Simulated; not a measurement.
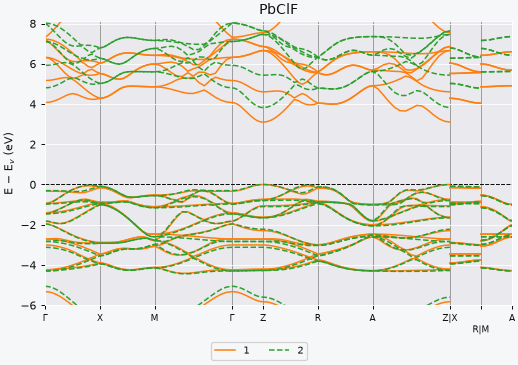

Band structures of PbClF, space group P4/nmm, 6 atoms in the cell (a = 4.106 Å, c = 7.230 Å (tetragonal axes)), by two methods on the same cell. Each is counted from its own valence-band top.

**Which curve is which? The methods: r2SCAN, LDA.**

1 is LDA; 2 is r2SCAN. LDA gives a gap of 3.10 eV along the path and r2SCAN gives a gap of 3.82 eV along the path.

Settings. LDA: built-in PAW, no spin polarisation, no spin-orbit coupling, 7×7×4 k mesh, 420 eV cutoff, Fermi-Dirac smearing of 0.05 eV. r2SCAN: built-in PAW, no spin polarisation, no spin-orbit coupling, 7×7×4 k mesh, 500 eV cutoff, Fermi-Dirac smearing of 0.05 eV.

The cell is at −4 GPa in LDA and 1 GPa in r2SCAN. Spin-orbit coupling is left out, which matters for Pb. The PAW data sets were made with another functional.

Wall time of the runs with 6 atoms in the input: LDA band structure, 40 s; r2SCAN band structure, 70 s. They ran on 2 threads of Intel Xeon at 2.5 GHz (Skylake/Cascade Lake). This isn't a like-for-like benchmark. The hosts were shared, and the program was a development build.
